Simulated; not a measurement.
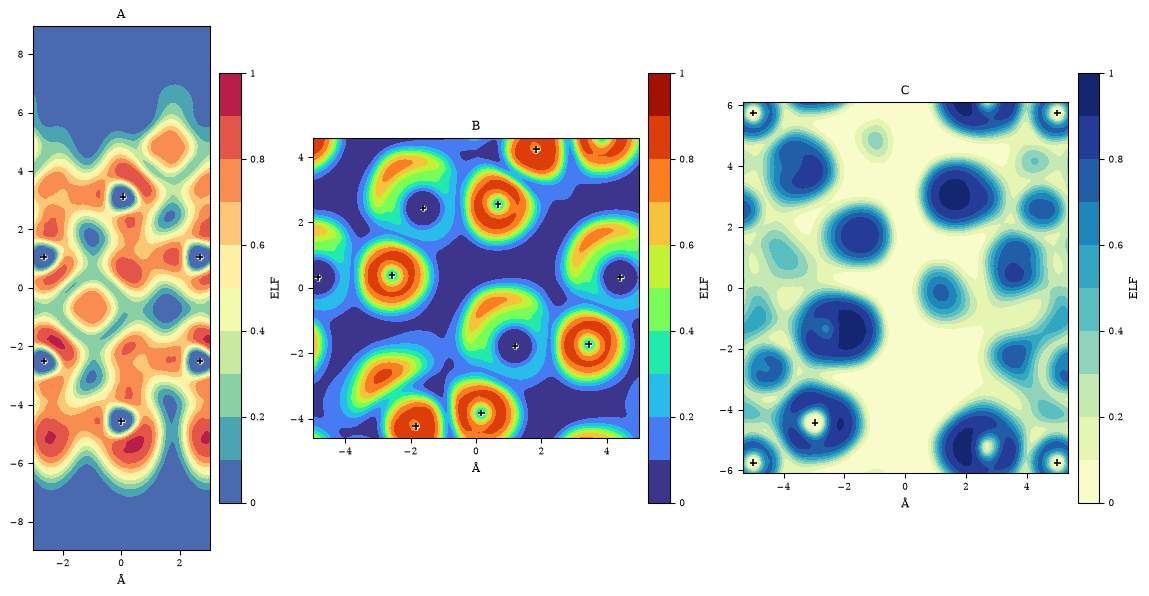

The ELF of 3 systems, each on a plane through atoms (crosses mark nuclei in the plane).

Computed with an electronic-structure code, DFT PBE, scalar-relativistic, plane waves, PAW.

System 1: HfSn$_{15}$O$_{16}$ (cell charge −1, with a compensating background) (cell with a defect), the (11̄0) plane of the calculation cell. The program warned that a starting moment wasn't kept; spin-polarised, but the moments vanished.

System 2: MoP$_{4}$ (slab), the (010) plane of the calculation cell, a cut from vacuum to vacuum. Computed without spin polarisation.

```yaml
crystal:
  lattice:
    - [5.34181, 0.00000, 0.00000]
    - [2.07032, 5.48217, 0.00000]
    - [0.00000, 0.00000, 24.89164]
  atoms:
    - { symbol: Mo, position: [0.50000, 0.25000, 0.30869] }
    - { symbol: P, position: [0.22511, 0.67175, 0.31670] }
    - { symbol: P, position: [0.77489, 0.82825, 0.31670] }
    - { symbol: P, position: [0.23017, 0.18731, 0.37454] }
    - { symbol: P, position: [0.76983, 0.31269, 0.37454] }
    - { symbol: P, position: [0.27815, 0.80931, 0.39921] }
    - { symbol: P, position: [0.72185, 0.69069, 0.39921] }
    - { symbol: P, position: [0.27759, 0.31620, 0.45775] }
    - { symbol: P, position: [0.72241, 0.18380, 0.45775] }
    - { symbol: Mo, position: [0.00000, 0.75000, 0.47280] }
    - { symbol: Mo, position: [0.00000, 0.25000, 0.52720] }
    - { symbol: P, position: [0.72241, 0.68380, 0.54225] }
    - { symbol: P, position: [0.27759, 0.81620, 0.54225] }
    - { symbol: P, position: [0.72185, 0.19069, 0.60079] }
    - { symbol: P, position: [0.27815, 0.30931, 0.60079] }
    - { symbol: P, position: [0.76983, 0.81269, 0.62546] }
    - { symbol: P, position: [0.23017, 0.68731, 0.62546] }
    - { symbol: P, position: [0.77489, 0.32825, 0.68330] }
    - { symbol: P, position: [0.22511, 0.17175, 0.68330] }
    - { symbol: Mo, position: [0.50000, 0.75000, 0.69131] }
```

System 3: W$_{13}$S$_{25}$ (cell charge +1, with a compensating background) (cell with a defect), the (110) plane of the calculation cell. Spin-polarised.

```
W S
1.0
     6.37549    1.84045   -7.47445
    -1.59387   -6.44156   -7.47445
    -4.78162    4.60112   -7.47445
W S
13 25
Cartesian
  -3.1858 -1.8421 -14.9241
  0.0307 -1.8278 -14.9452
  -0.0246 -3.6645 -7.4708
  -1.5878 0.9164 -14.9170
  -1.6599 -0.9585 -7.5165
  -3.1881 1.8068 -7.4709
  3.1920 -1.7647 -14.9906
  1.6618 0.8780 -14.9906
  1.5858 -0.9223 -7.4308
  0.0076 3.6708 -14.9054
  -0.0023 1.8364 -7.4425
  0.0019 0.0033 -22.3917
  3.1942 1.8480 -7.4309
  -0.0923 -1.8409 -5.9087
  1.6422 2.6770 -13.3832
  -1.6326 0.8463 -5.9132
  0.0142 5.5188 -13.3448
  1.6438 -2.6811 -13.3831
  -1.5989 2.7490 -13.3446
  1.5905 0.9299 -5.8701
  -4.7773 -2.7807 -13.3652
  -1.5774 -2.7509 -13.3650
  4.7414 -2.6911 -13.3875
  0.0847 -0.0005 -13.3876
  -3.2029 0.0054 -13.3650
  -3.1859 -1.8421 -9.1354
  -0.0071 -1.8166 -9.0368
  1.5784 2.7384 -16.5114
  -1.5794 0.9009 -9.0407
  4.7823 0.9116 -8.9927
  1.6223 -2.7669 -16.5111
  3.1842 -1.8374 -8.9927
  1.6025 0.9211 -8.9925
  -3.1907 3.6778 -9.0134
  0.0058 3.6760 -9.0132
  -1.6136 -4.6043 -9.0405
  0.0113 0.0182 -16.5150
  -3.1848 0.0035 -16.4878
```

> Match each panel to its system.

Panel A is system 2, MoP$_{4}$: the plane holds P. Panel B is system 1, HfSn$_{15}$O$_{16}$: the plane holds Hf, Sn and O. Hf–O (2.05 Å): the ELF peaks at about 0.85 in the valence shell of O, 0.6 Å from its nucleus, and drops to about 0.20 between the two atoms (no localised pair shows between them). Panel C is system 3, W$_{13}$S$_{25}$: the plane holds W and S. W–S (2.42 Å): the ELF peaks at about 0.85 in the valence shell of S, 0.8 Å from its nucleus, and is about 0.50 at the midpoint.

Time and hardware: 3 timed runs behind this (PBE relaxation; inputs of 20 to 38 atoms) needed 2.4 to 12 min of wall time each, on 2 to 4 threads of various Arm Neoverse and Intel Xeon processors. Launch command of the longest: `dft run input.yaml --threads 4 --pin off --max-ram 10240MiB --backend cpu --events-out ev --progress --plain --runs-dir out`. The hosts were shared with other jobs. The program was a development build.
